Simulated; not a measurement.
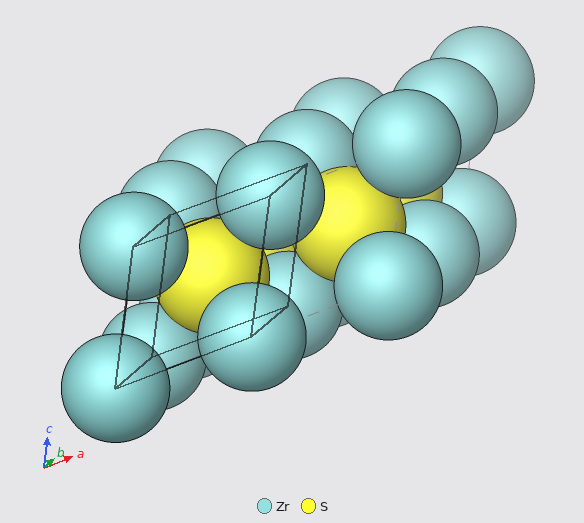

Crystal structure, space-filling style, seen slightly off an axis. The simulation cell (solid box) is repeated to 2×2×1 cells.

The input file of the run:
```yaml
crystal:
  lattice:
    - [0.0, 2.6967951585, 2.6967951585]
    - [2.6967951585, 0.0, 2.6967951585]
    - [2.6967951585, 2.6967951585, 0.0]
  atoms:
    - { symbol: Zr, position: [0.0, 0.0, 0.0] }
    - { symbol: S, position: [0.5, 0.5, 0.5] }
basis:
  ecutwfc: 500
kpoints:
  mp_grid: { grid: [14, 14, 14] }
hamiltonian:
  xc: r2scan
scf:
  occupations: { method: gaussian, width: 0.1 }
output:
  forces: true
  stress: true
  eigenvalues: true
  write_density: true
  write_potential: true
  elf: true
  volumetric_format: npy
```
Run as:
```sh
dft run input.yaml --threads 1 --pin off --max-ram 2560MiB --backend cpu --events-out ev --progress --plain --runs-dir out
```

Level of theory: DFT r2SCAN, scalar-relativistic, plane waves, PAW. Settings were E_cut = 500 eV, k-point mesh 14×14×14, Gaussian smearing of 0.1 eV, no spin polarisation.

**What is the electronic character?**

No gap: in this calculation bands cross the Fermi level.

**Under what pressure is the structure?**

The computed pressure is -10.8 GPa (stretched: it would shrink).

The model was built from a structure based on an entry of the Crystallography Open Database. The cell was then strained or its atoms displaced on purpose. It went into a calculation with the program.

At this level of theory the cell isn't at rest (stretched, at -11 GPa), so its distances can differ from those at equilibrium, the more so the softer the solid.

Timing: the r2SCAN single point behind this (2 atoms in its input) took 5.9 s (wall time) on one thread of Intel Xeon Platinum 8559C (Emerald Rapids), with a peak memory of 0.56 GiB. The host was shared, and the program was a development build.
